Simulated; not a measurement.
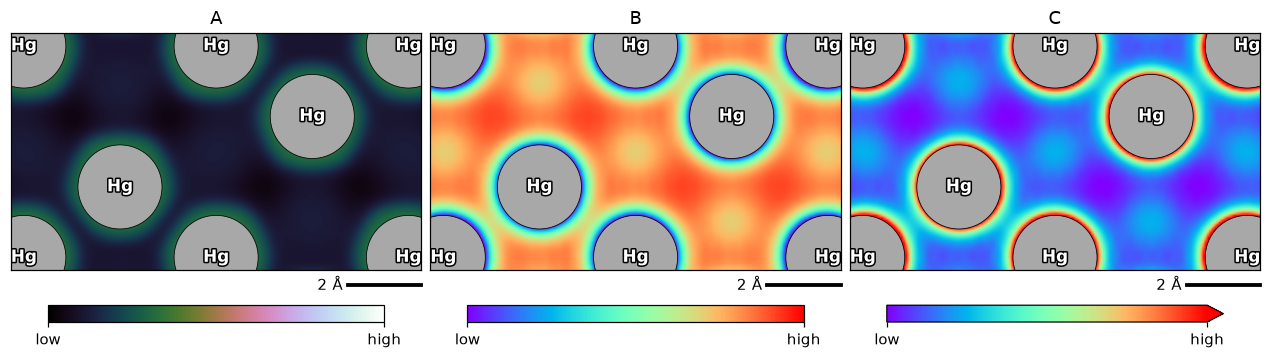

Hg: 3 fields on the (110) plane of the conventional cell, with unlabelled colour scales. Grey discs cover the atomic cores.

Space group P6₃/mmc; a structure from a database of computed crystals, not necessarily the ambient phase.

Method: DFT PBE+D3(BJ), scalar-relativistic, plane waves, PAW.

```
CELL_PARAMETERS angstrom
3.32815 0.00000 0.00000
-1.66408 2.88227 0.00000
0.00000 0.00000 10.48558
ATOMIC_POSITIONS crystal
Hg 0.00000 0.00000 0.00000
Hg 0.33333 0.66667 0.25000
Hg 0.00000 0.00000 0.50000
Hg 0.66667 0.33333 0.75000
```

Question: Match the panels to the quantities (electron localisation function, electrostatic potential energy of an electron and valence pseudo-density).

Answer: Panel A: electron localisation function. Panel B: electrostatic potential energy of an electron (low next to the atoms, rising into the space between them). Panel C: valence pseudo-density. From the grid: Hg–Hg (3.25 Å): ρ is about 0.14 e/Å³ halfway; the ELF is about 0.15 at the midpoint; no shared electron pair shows on this line.

Time and hardware: a run of the PBE+D3(BJ) cell relaxation behind this (4 atoms in its input) took 24 s of wall time on one thread of Intel Xeon 6975P-C (Granite Rapids). The host was shared with other jobs. The program was a development build.
